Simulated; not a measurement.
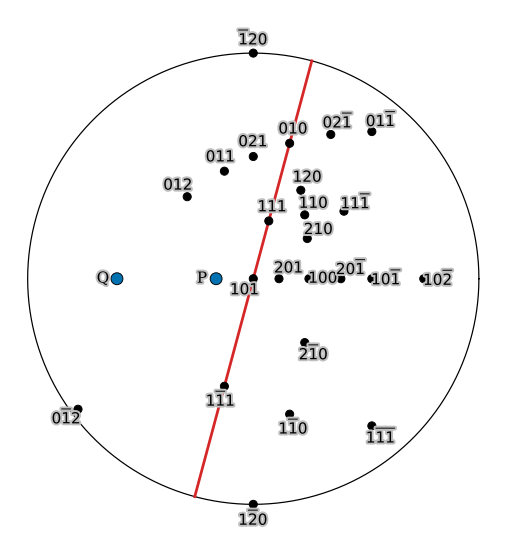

Stereographic projection of plane normals (upper hemisphere) centred on (1 0 1). Crystal: GaAs, coordinates from a relaxation with DFT PBE, scalar-relativistic, plane waves, PAW. Geometry calculated from the standardised cell; symmetry tolerance 0.002 Å.

a = 4.049 Å, b = 4.049 Å, c = 6.673 Å, α = 90.00°, β = 90.00°, γ = 120.00°.

> Index the poles marked P, Q.

P is (1 0 2), in four indices (1 0 −1 2), 18.7° from the centre; Q is (0 0 1), in four indices (0 0 0 1), 62.3° from the centre.

> Which zone does the coloured great circle trace?

The zone [1 0 −1]: its poles satisfy h − l = 0.

> What is the angle between the normals of (−1 2 0) and (0 1 0), and what are their d_hkl = 1/|g|?

30.0°; d = 2.025 Å and 3.507 Å.

Run time: a run of the PBE cell relaxation behind this (4 atoms in its input) took 1.7 min (wall time) on one thread of Arm Neoverse V1. The host was shared, and the program was a development build.
